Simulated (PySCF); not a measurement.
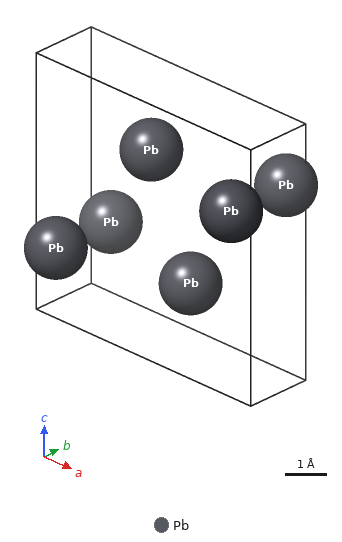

The structure (spheres-only view of the cell 2 times as large as that of the calculation, set on its symmetry axes, seen slightly off an axis).

Run report: Pb, density-of-states run (part 1 of 2)

System: Pb (C2/m, 2 atoms in the cell).
Method: Kohn-Sham DFT of a periodic cell in Gaussian orbitals, PBEsol, DZVP-MOLOPT-SR/GTH-PBE, no spin polarisation (PySCF 2.14.0).

The structure derives from a Materials Project entry.

## The input
```python
import json
import numpy as np
from pyscf.pbc import gto, scf, dft, df

cell = gto.Cell()
cell.a = '''
  3.0386068135   -1.7503199600    0.0000000000
  3.0386068135    1.7503199600    0.0000000000
 -2.1154626375    0.0000000000    6.0952248674'''
cell.atom = '''
Pb   3.9847556765    0.0000000000    4.4269142784
Pb  -0.0230046870    0.0000000000    1.6683105890'''
cell.unit = 'A'
cell.basis = 'DZVP-MOLOPT-SR-GTH-q4'
cell.pseudo = 'GTH-PBE-q4'
cell.ke_cutoff = 58  # hartree
cell.exp_to_discard = 0.02
cell.precision = 1e-08
cell.space_group_symmetry = True
cell.symmorphic = False
cell.max_memory = 2940  # MB
cell.verbose = 4
cell.build()

res = {}
kpts = cell.make_kpts([9, 9, 5], space_group_symmetry=True, time_reversal_symmetry=True)
cell.space_group_symmetry = False  # the mesh holds the operations; no search on the supercells of the integral code
mf = dft.KRKS(cell, kpts, xc='pbesol')
mf = mf.multigrid_numint()
mf = mf.smearing(sigma=0.00183747, method='fermi')  # hartree
mf.conv_tol = 1e-07
mf.max_cycle = 60

mf.kernel()
res.update(converged=bool(mf.converged), e_tot=mf.e_tot, nelec=cell.nelectron, nao=cell.nao, mesh=list(map(int, cell.mesh)), a=cell.lattice_vectors().tolist(), coords=cell.atom_coords().tolist(),
           mo_energy=[np.real(x).tolist() for x in mf.mo_energy], mo_occ=[np.real(x).tolist() for x in mf.mo_occ])
res.update(e_free=mf.e_free, e_zero=mf.e_zero)
res.update(kpts=kpts.kpts_scaled_ibz.tolist(), weights=kpts.weights_ibz.tolist())
res['parts'] = {k: float(np.real(v)) for k, v in mf.scf_summary.items() if np.isscalar(v)}
json.dump(res, open('results.json', 'w'))
if not mf.converged:
    raise SystemExit('SCF not converged')

print('levels (eV)')
for i, kp in enumerate(res['kpts'][:40]):
    print('k %7.4f %7.4f %7.4f  ' % tuple(kp), ' '.join('%.3f' % (x * 27.211386) for x in res['mo_energy'][i][:9]))

mf = mf.to_khf()  # unfold to the whole mesh
kpts = mf.kpts
# Mulliken populations
dm, s = np.asarray(mf.make_rdm1()), np.asarray(mf.get_ovlp())
sites = cell.aoslice_by_atom()[:, 2:]
tot = np.einsum('kij,kji->i', dm, s).real / len(kpts)
res['mulliken'] = [cell.atom_charge(i) - tot[a0:a1].sum() for i, (a0, a1) in enumerate(sites)]
print('Mulliken charges', np.round(res['mulliken'], 5))

# density of states, Gaussians of 0.15 eV
e = np.asarray(mf.mo_energy).real.reshape(1, -1) * 27.211386
ef = mf.get_fermi()
ef = np.max(ef) * 27.211386
x = np.arange(-15, 10.01, 0.1) + round(ef, 1)
dos = np.exp(-((x[:, None, None] - e) / 0.15) ** 2 / 2).sum(-1).T / (0.15 * np.sqrt(2 * np.pi) * len(kpts)) * 2
res.update(dos_e=x.tolist(), dos=dos.tolist())
for a, b in zip(x[::5], dos.T[::5]):
    print('%8.2f' % a, ' '.join('%9.4f' % y for y in b))

# density on a uniform mesh
grids = dft.gen_grid.UniformGrids(cell)
grids.mesh = [19, 19, 35]
grids.build()
ni = dft.numint.KNumInt()
rho = [ni.get_rho(cell, x, grids, kpts) for x in [dm]]
np.save('rho.npy', np.reshape(rho, (-1, *grids.mesh)))
res['done'] = True
json.dump(res, open('results.json', 'w'))
```

Launched with:
```bash
OMP_NUM_THREADS=2 python -u run.py > log
```

## The program's output
```
Discarded 0 diffused primitive functions, 0 contracted functions

PySCF version 2.14.0

[INPUT] verbose = 4
[INPUT] num. atoms = 2
[INPUT] num. electrons = 8
[INPUT] charge = 0
[INPUT] spin (= nelec alpha-beta = 2S) = 0
[INPUT] symmetry False subgroup None
[INPUT] Mole.unit = A
[INPUT] Symbol           X                Y                Z      unit          X                Y                Z       unit  Magmom
[INPUT]  1 Pb     3.984755676500   0.000000000000   4.426914278400 AA    7.530096901891   0.000000000000   8.365655563103 Bohr   0.0
[INPUT]  2 Pb    -0.023004687000   0.000000000000   1.668310589000 AA   -0.043472558011   0.000000000000   3.152650103922 Bohr   0.0

nuclear repulsion = -7.57934035674136
number of shells = 6
number of NR pGTOs = 90
number of NR cGTOs = 26
basis = DZVP-MOLOPT-SR-GTH-q4
ecp = {}
lattice vectors  a1 [5.742134678, -3.307625355, 0.000000000]
                 a2 [5.742134678, 3.307625355, 0.000000000]
                 a3 [-3.997645012, 0.000000000, 11.518305667]
dimension = 3
low_dim_ft_type = None
Cell volume = 437.53
exp_to_discard = 0.02
rcut = 29.603194992174124 (nimgs = [6 6 3])
precision = 1e-08
pseudo = GTH-PBE-q4
ke_cutoff = 58
    = [25 25 43] mesh (26875 PWs)
[Cell] Point group symbol:  2/m
time reversal: False
k-points in IBZ                         weights
  0:  0.000000,  0.000000,  0.000000    1/405
  1:  0.000000,  0.000000,  0.600000    2/405
  2:  0.000000,  0.000000,  0.800000    2/405
  3:  0.555556, -0.000000, -0.000000    4/405
  4:  0.555556, -0.000000,  0.200000    4/405
  5:  0.555556, -0.000000,  0.400000    4/405
  6:  0.555556, -0.000000,  0.600000    4/405
  7:  0.555556, -0.000000,  0.800000    4/405
  8:  0.555556,  0.444444, -0.000000    2/405
  9:  0.555556,  0.444444,  0.600000    4/405
 10:  0.555556,  0.444444,  0.800000    4/405
 11:  0.555556,  0.555556, -0.000000    2/405
 12:  0.555556,  0.555556,  0.200000    2/405
 13:  0.555556,  0.555556,  0.400000    2/405
 14:  0.555556,  0.555556,  0.600000    2/405
 15:  0.555556,  0.555556,  0.800000    2/405
 16:  0.666667, -0.000000, -0.000000    4/405
 17:  0.666667, -0.000000,  0.200000    4/405
 18:  0.666667, -0.000000,  0.400000    4/405
 19:  0.666667, -0.000000,  0.600000    4/405
 20:  0.666667, -0.000000,  0.800000    4/405
 21:  0.666667,  0.333333, -0.000000    2/405
 22:  0.666667,  0.333333,  0.600000    4/405
 23:  0.666667,  0.333333,  0.800000    4/405
 24:  0.666667,  0.444444,  0.000000    4/405
 25:  0.666667,  0.444444,  0.200000    4/405
 26:  0.666667,  0.444444,  0.400000    4/405
 27:  0.666667,  0.444444,  0.600000    4/405
 28:  0.666667,  0.444444,  0.800000    4/405
 29:  0.666667,  0.555556, -0.000000    4/405
 30:  0.666667,  0.555556,  0.200000    4/405
 31:  0.666667,  0.555556,  0.400000    4/405
 32:  0.666667,  0.555556,  0.600000    4/405
 33:  0.666667,  0.555556,  0.800000    4/405
 34:  0.666667,  0.666667, -0.000000    2/405
 35:  0.666667,  0.666667,  0.200000    2/405
 36:  0.666667,  0.666667,  0.400000    2/405
 37:  0.666667,  0.666667,  0.600000    2/405
 38:  0.666667,  0.666667,  0.800000    2/405
 39:  0.777778,  0.000000, -0.000000    4/405
 40:  0.777778,  0.000000,  0.200000    4/405
 41:  0.777778,  0.000000,  0.400000    4/405
 42:  0.777778,  0.000000,  0.600000    4/405
 43:  0.777778,  0.000000,  0.800000    4/405
 44:  0.777778,  0.222222, -0.000000    2/405
 45:  0.777778,  0.222222,  0.600000    4/405
 46:  0.777778,  0.222222,  0.800000    4/405
 47:  0.777778,  0.333333, -0.000000    4/405
 48:  0.777778,  0.333333,  0.200000    4/405
 49:  0.777778,  0.333333,  0.400000    4/405
 50:  0.777778,  0.333333,  0.600000    4/405
 51:  0.777778,  0.333333,  0.800000    4/405
 52:  0.777778,  0.444444, -0.000000    4/405
 53:  0.777778,  0.444444,  0.200000    4/405
 54:  0.777778,  0.444444,  0.400000    4/405
 55:  0.777778,  0.444444,  0.600000    4/405
 56:  0.777778,  0.444444,  0.800000    4/405
 57:  0.777778,  0.555556, -0.000000    4/405
 58:  0.777778,  0.555556,  0.200000    4/405
 59:  0.777778,  0.555556,  0.400000    4/405
 60:  0.777778,  0.555556,  0.600000    4/405
 61:  0.777778,  0.555556,  0.800000    4/405
 62:  0.777778,  0.666667, -0.000000    4/405
 63:  0.777778,  0.666667,  0.200000    4/405
 64:  0.777778,  0.666667,  0.400000    4/405
 65:  0.777778,  0.666667,  0.600000    4/405
 66:  0.777778,  0.666667,  0.800000    4/405
 67:  0.777778,  0.777778, -0.000000    2/405
 68:  0.777778,  0.777778,  0.200000    2/405
 69:  0.777778,  0.777778,  0.400000    2/405
 70:  0.777778,  0.777778,  0.600000    2/405
 71:  0.777778,  0.777778,  0.800000    2/405
 72:  0.888889, -0.000000, -0.000000    4/405
 73:  0.888889, -0.000000,  0.200000    4/405
 74:  0.888889, -0.000000,  0.400000    4/405
 75:  0.888889, -0.000000,  0.600000    4/405
 76:  0.888889, -0.000000,  0.800000    4/405
 77:  0.888889,  0.111111, -0.000000    2/405
 78:  0.888889,  0.111111,  0.600000    4/405
 79:  0.888889,  0.111111,  0.800000    4/405
 80:  0.888889,  0.222222, -0.000000    4/405
 81:  0.888889,  0.222222,  0.200000    4/405
 82:  0.888889,  0.222222,  0.400000    4/405
 83:  0.888889,  0.222222,  0.600000    4/405
 84:  0.888889,  0.222222,  0.800000    4/405
 85:  0.888889,  0.333333, -0.000000    4/405
 86:  0.888889,  0.333333,  0.200000    4/405
 87:  0.888889,  0.333333,  0.400000    4/405
 88:  0.888889,  0.333333,  0.600000    4/405
 89:  0.888889,  0.333333,  0.800000    4/405
 90:  0.888889,  0.444444, -0.000000    4/405
 91:  0.888889,  0.444444,  0.200000    4/405
 92:  0.888889,  0.444444,  0.400000    4/405
 93:  0.888889,  0.444444,  0.600000    4/405
 94:  0.888889,  0.444444,  0.800000    4/405
 95:  0.888889,  0.555556, -0.000000    4/405
 96:  0.888889,  0.555556,  0.200000    4/405
 97:  0.888889,  0.555556,  0.400000    4/405
 98:  0.888889,  0.555556,  0.600000    4/405
 99:  0.888889,  0.555556,  0.800000    4/405
100:  0.888889,  0.666667, -0.000000    4/405
101:  0.888889,  0.666667,  0.200000    4/405
102:  0.888889,  0.666667,  0.400000    4/405
103:  0.888889,  0.666667,  0.600000    4/405
104:  0.888889,  0.666667,  0.800000    4/405
105:  0.888889,  0.777778, -0.000000    4/405
106:  0.888889,  0.777778,  0.200000    4/405
107:  0.888889,  0.777778,  0.400000    4/405
108:  0.888889,  0.777778,  0.600000    4/405
109:  0.888889,  0.777778,  0.800000    4/405
110:  0.888889,  0.888889, -0.000000    2/405
111:  0.888889,  0.888889,  0.200000    2/405
112:  0.888889,  0.888889,  0.400000    2/405
113:  0.888889,  0.888889,  0.600000    2/405
114:  0.888889,  0.888889,  0.800000    2/405

******** <class 'pyscf.pbc.scf.smearing.SmearingKsymAdaptedKRKS'> ********
method = SmearingKsymAdaptedKRKS
initial guess = minao
damping factor = 0
level_shift factor = 0
DIIS = <class 'pyscf.scf.diis.CDIIS'>
diis_start_cycle = 1
diis_space = 8
diis_damp = 0
SCF conv_tol = 1e-07
SCF conv_tol_grad = None
SCF max_cycles = 60
direct_scf = True
direct_scf_tol = 1e-13

******** PBC SCF flags ********
N kpts (BZ) = 405
N kpts (IBZ) = 115
Exchange divergence treatment (exxdiv) = ewald
    madelung (= occupied orbital energy shift) = 0.051091736656905085
    Total energy shift due to Ewald probe charge = -1/2 * Nelec*madelung = -0.204366946628
DF object = <pyscf.pbc.df.fft.FFTDF object>
XC functionals = pbesol
small_rho_cutoff = 0
Uniform grid, mesh = [25 25 43]
Set gradient conv threshold to 0.000316228
nelec by numeric integration = 7.999999999999915
init E= -6.99626291927794
    sigma = 0.00183747  Optimized mu = 0.192502567841  entropy = 0.145397215103
nelec by numeric integration = 8.000000000178803
    Total E(T) = -7.13316452426851  Free energy = -7.13343168728935  E0 = -7.13329810577893
cycle= 1 E= -7.13316452426851  delta_E= -0.137  |g|= 0.17  |ddm|= 22.7
    sigma = 0.00183747  Optimized mu = 0.184997460702  entropy = 0.146337108557
nelec by numeric integration = 8.000000000171656
    Total E(T) = -7.13320456104313  Free energy = -7.13347345108999  E0 = -7.13333900606656
cycle= 2 E= -7.13320456104313  delta_E= -4e-05  |g|= 0.201  |ddm|= 1.84
    sigma = 0.00183747  Optimized mu = 0.185666326284  entropy = 0.14877868246
nelec by numeric integration = 8.000000000182851
    Total E(T) = -7.13335054796109  Free energy = -7.13362392432675  E0 = -7.13348723614392
cycle= 3 E= -7.13335054796109  delta_E= -0.000146  |g|= 0.102  |ddm|= 0.913
    sigma = 0.00183747  Optimized mu = 0.185639133555  entropy = 0.148259097416
nelec by numeric integration = 8.000000000178934
    Total E(T) = -7.13340349265868  Free energy = -7.13367591430241  E0 = -7.13353970348054
cycle= 4 E= -7.13340349265868  delta_E= -5.29e-05  |g|= 0.000603  |ddm|= 0.311
    sigma = 0.00183747  Optimized mu = 0.185633716845  entropy = 0.148241549039
nelec by numeric integration = 8.000000000178865
    Total E(T) = -7.13340352858553  Free energy = -7.13367591798464  E0 = -7.13353972328508
cycle= 5 E= -7.13340352858553  delta_E= -3.59e-08  |g|= 0.000103  |ddm|= 0.00712
    sigma = 0.00183747  Optimized mu = 0.185633093476  entropy = 0.148246022137
```

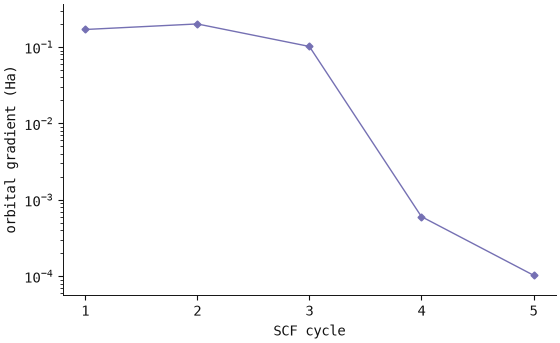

Convergence of the self-consistent field: orbital gradient against the SCF cycle. The residual falls almost steadily, with no more than small rises.

```
nelec by numeric integration = 8.000000000178874
    Total E(T) = -7.13340352049873  Free energy = -7.13367591811702  E0 = -7.13353971930787
Extra cycle  E= -7.13340352049873  delta_E= 8.09e-09  |g|= 3.94e-05  |ddm|= 0.00158
converged SCF energy = -7.13340352049873
levels (eV)
k  0.0000  0.0000  0.0000   -6.263 -3.265 1.033 11.626 11.778 11.830 11.892 12.009 15.876
k  0.0000  0.0000  0.6000   -5.781 -4.557 3.954 6.681 11.018 11.060 12.911 13.048 14.957
k  0.0000  0.0000  0.8000   -6.130 -3.767 1.937 9.558 11.324 11.345 12.469 12.568 15.391
k  0.5556 -0.0000 -0.0000   -3.351 -1.445 1.703 2.847 5.260 8.356 8.822 9.380 11.616
k  0.5556 -0.0000  0.2000   -3.360 -1.439 1.832 2.832 4.714 7.986 9.982 10.166 11.275
k  0.5556 -0.0000  0.4000   -3.103 -1.955 2.107 2.512 5.807 7.696 9.023 10.657 11.585
k  0.5556 -0.0000  0.6000   -2.682 -2.504 1.660 3.175 6.780 7.725 8.010 10.570 11.380
k  0.5556 -0.0000  0.8000   -3.088 -1.952 1.468 3.505 5.722 8.064 8.747 9.836 10.881
k  0.5556  0.4444 -0.0000   -2.357 -2.323 2.017 2.414 5.935 7.460 7.921 9.432 13.185
```

The PySCF run behind this (2 atoms in its input) took 2.8 min of wall time on 2 threads of Arm Neoverse V2. The host was shared with other jobs, which can slow a run.
